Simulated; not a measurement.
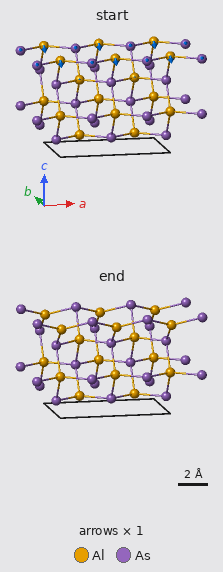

The structure of a slab of composition AlAs (cut from the F-43m phase) before (top) and after (bottom) a constrained relaxation, at one scale. The blue arrows give the displacements, at their true length.

The picture is a ball-and-stick view of the 2 × 1 repeat of the cell, outlined in the plane, without the vacuum, seen slightly off an axis.

Case: clean slab, lower half held. The slab is the (1 1 0) face of AlAs. 4 atoms are held fixed.

Level of theory: DFT PBEsol, scalar-relativistic, plane waves, PAW. (plane-wave cutoff 420 eV; k-point mesh 7 × 5 × 1; occupations gaussian; smearing width 0.05 eV; no spin polarisation; dipole correction; atoms relaxed in a fixed cell; force threshold 0.03 eV/Å; at most 70 steps)

Question: Summarise the run.

Answer: Over 4 geometry steps the energy falls by 0.631 eV per cell of the calculation. The largest force component left free by the constraints goes from 1.3 to 0.018 eV/Å. The largest move is that of an Al atom, 0.64 Å at 41° to the normal (−c side). By element the largest moves are Al 0.64 Å, As 0.27 Å. The cell stays as it was. Some distances before and after: Al–As 2.457 → 2.524 Å, Al–As 2.457 → 2.405 Å, Al–As 2.457 → 2.479 Å, Al–As 2.457 → 2.451 Å. Among the angles between lasting bonds that change: Al–As–Al 109.5° → 89.7°, Al–As–Al 109.5° → 93.3°, As–Al–As 109.5° → 123.7°. The run took 43 s on 2 threads of Intel(R) Xeon(R) 6975P-C (Granite Rapids) (shared host), peak memory 0.79 GiB.
